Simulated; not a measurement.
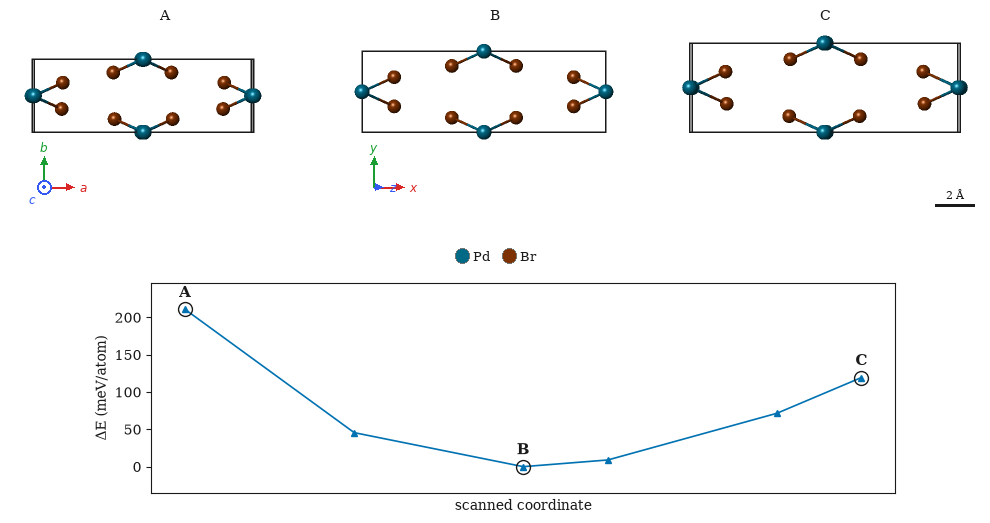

Frames of a one-coordinate scan of a crystal of PdBr₂ (C2/c). x, y and z are the Cartesian axes of the input. Style: ball-and-stick. Shown: the conventional cell (2 times the calculation's cell), repeated 1 × 1 × 1 with one cell outlined, along the c axis. Lengths and directions refer to the drawn axes.

Method: DFT PBEsol, scalar-relativistic, plane waves, PAW. Settings: plane-wave cutoff 420 eV; k-point mesh 8 × 8 × 4; occupations gaussian; smearing width 0.05 eV; no spin polarisation. Energies (free energies at the smearing named) are counted from the relaxed crystal.

> What is being scanned?

The cell is strained equally along x and y, with the atoms kept at their fractional coordinates. In the frames the strain is −0.10 (A), 0.00 (B), 0.10 (C). Of the computed points the lowest is at the strain 0.00, 0.0 meV/atom. The end points stand at 210.6 meV/atom (−0.10) and 119.4 meV/atom (0.10). The distortion keeps the space group C2/c. At the strain −0.10 the cell of the drawing goes a 12.746 → 11.471 Å, b 4.155 → 3.740 Å, c 6.453 → 6.430 Å, β 101.0° → 99.9°.

Time and hardware: 6 of the runs behind this (PBEsol single point; inputs of 6 atoms) took 17 to 38 s of wall time each (median 25 s), on one thread of Arm Neoverse V2. Launch command: `dft run input.yaml --threads 1 --pin off --max-ram 2560MiB --backend cpu --events-out ev --progress --plain --runs-dir out`. The hosts were shared, and the program was a development build.
